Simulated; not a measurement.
Input

```
crystal:
  lattice:
    - [4.1179380196, 0.0, 0.0]
    - [-2.0589690098, 3.5662389361, 0.0]
    - [0.0, 0.0, 5.24380966]
  atoms:
    - { symbol: Ni, position: [0.0, 0.0, 0.5] }
    - { symbol: Ni, position: [0.0, 0.0, 0.0] }
    - { symbol: Bi, position: [0.33333333, 0.66666667, 0.25] }
    - { symbol: Bi, position: [0.66666667, 0.33333333, 0.75] }
basis:
  ecutwfc: 500
  fft_grid_basis: typed
kpoints:
  mp_grid: { grid: [9, 9, 6] }
hamiltonian:
  xc: pbe
  pseudopotentials: { kind: paw }
scf:
  occupations: { method: gaussian, width: 0.05 }
  n_extra_bands: 6
output:
  forces: true
  stress: false
  eigenvalues: true
  bader: false
  write_density: false
  volumetric_format: npy
  band_densities:
    - { e_range: [-0.25, 0.25] }
    - { e_range: [-1.2, 0.0] }
    - { e_range: [0.0, 1.2] }
    - { e_range: [-6.14, -4.08] }
    - { e_range: [-4.08, -2.04] }
    - { e_range: [-13.46, -9.75] }
    - { e_range: [-22.91, -22.65] }
  dos:
    e_range: [-30, 8]
    de: 0.02
    method: { smearing: { sigma: 0.03, scheme: gaussian } }
    projected: { site_lists: { Bi: [Bi], Ni: [Ni] } }
checkpoint:
  read: start.run
  write: ck
  compress: false
  write_wavefunctions: false
  write_every: 100000
```

Command:

```sh
dft run input.yaml --threads 1 --pin off --max-ram 2560MiB --backend cpu --events-out ev --progress --plain --runs-dir out
```

The picture shows the conventional cell (a = 4.12 Å, b = 4.12 Å, c = 5.24 Å, α = 90.00°, β = 90.00°, γ = 120.00°).

Space group P6_3/mmc; the calculation finds a residual pressure of about 3 GPa at this fixed cell; computed without spin polarisation. Spin-orbit coupling, left out here, splits and shifts the levels of such heavy elements, by tenths of an eV up to several eV. The cell comes from a database of computed structures, not from a measurement.

Computed with an electronic-structure code, DFT PBE, scalar-relativistic, plane waves, PAW.

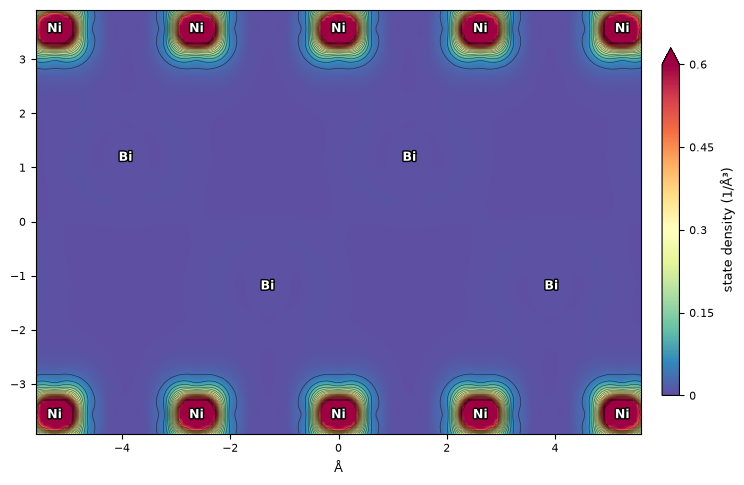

NiBi. Density of the Kohn–Sham states from −1.2 to 0.0 eV about the Fermi level (the filled states just under the Fermi level), scaled to one electron a cell: a map on the (110) plane of the conventional cell.

Core electrons are frozen (PAW), so the fields are smoothed inside the atomic spheres.

**Which atoms and orbitals make up these states?**

Projected on a minimal set of atomic orbitals (Löwdin), they are Ni 3d (80 %) and Bi 6p (15 %). In space (atomic cells sized by Bader volumes) the density divides as Ni about 85 % and Bi about 15 %. Little of the density lies between the atoms' surroundings.

Run time: 21 s on 1 thread of Arm Neoverse N1, on a shared host, peak memory 0.42 GiB.
